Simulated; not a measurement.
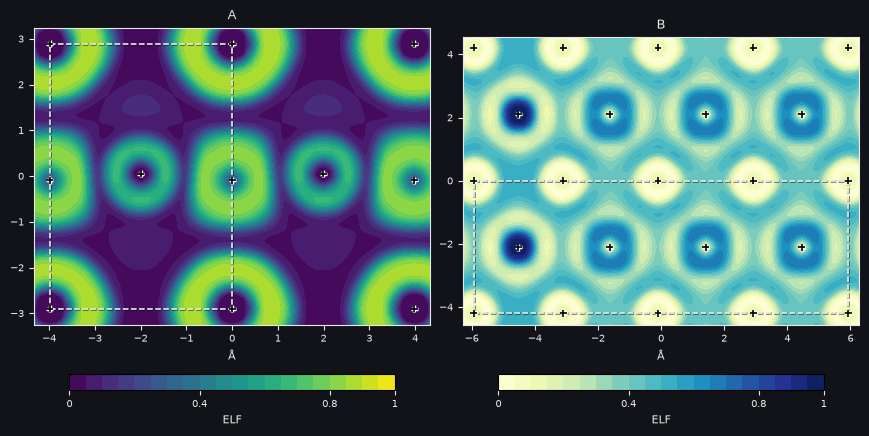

The ELF of 2 systems, each on a plane through atoms (crosses mark nuclei in the plane).

Level of theory: DFT PBE, scalar-relativistic, plane waves, PAW.

System 1: Al$_{4}$CoRu$_{3}$, the (11̄0) plane of the conventional cell. Space group P4/mmm; a cell that goes back to a database of computed crystals (as listed there, or changed since), not necessarily the ambient phase; computed without spin polarisation.

```cif
data_structure
_symmetry_space_group_name_H-M 'P 1'
_symmetry_Int_Tables_number 1
_cell_length_a 2.9738
_cell_length_b 2.9738
_cell_length_c 11.8662
_cell_angle_alpha 90.000
_cell_angle_beta 90.000
_cell_angle_gamma 90.000
_cell_volume 104.94
loop_
_atom_site_label
_atom_site_type_symbol
_atom_site_fract_x
_atom_site_fract_y
_atom_site_fract_z
_atom_site_occupancy
Al1 Al 0.00000 0.00000 0.88080 1
Co1 Co 0.50000 0.50000 0.00000 1
Al2 Al 0.00000 0.00000 0.11920 1
Ru1 Ru 0.50000 0.50000 0.24382 1
Al3 Al 0.00000 0.00000 0.37260 1
Ru2 Ru 0.50000 0.50000 0.50000 1
Al4 Al 0.00000 0.00000 0.62740 1
Ru3 Ru 0.50000 0.50000 0.75618 1
```

System 2: BaTiO$_{3}$, the (011) plane of the conventional cell. Space group P4mm; computed without spin polarisation.

```cif
data_structure
_symmetry_space_group_name_H-M 'P 1'
_symmetry_Int_Tables_number 1
_cell_length_a 3.9853
_cell_length_b 3.9853
_cell_length_c 4.2022
_cell_angle_alpha 90.000
_cell_angle_beta 90.000
_cell_angle_gamma 90.000
_cell_volume 66.74
loop_
_atom_site_label
_atom_site_type_symbol
_atom_site_fract_x
_atom_site_fract_y
_atom_site_fract_z
_atom_site_occupancy
Ba1 Ba 0.00000 0.00000 0.98930 1
Ti1 Ti 0.50000 0.50000 0.47205 1
O1 O 0.50000 0.50000 0.04088 1
O2 O 0.50000 0.00000 0.52038 1
O3 O 0.00000 0.50000 0.52038 1
```

Match each panel to its system.

Panel A is system 2, BaTiO$_{3}$: the plane holds Ba, Ti and O. Ba–O (2.80 Å): the ELF is about 0.15 at the midpoint: a closed-shell, largely ionic contact. Panel B is system 1, Al$_{4}$CoRu$_{3}$: the plane holds Al, Co and Ru. Al–Co (2.53 Å): the ELF is about 0.40 at the midpoint.

Wall-clock times: PBE single point (5 atoms), 55 s; PBE cell relaxation (8 atoms), 71 s. They ran on 2 threads of Arm Neoverse V1. Launch command: `dft run input.yaml --threads 2 --pin off --max-ram 5120MiB --backend cpu --events-out ev --progress --plain --runs-dir out`. This isn't a like-for-like benchmark. The hosts were shared, so the times are rough. The program was a development build.
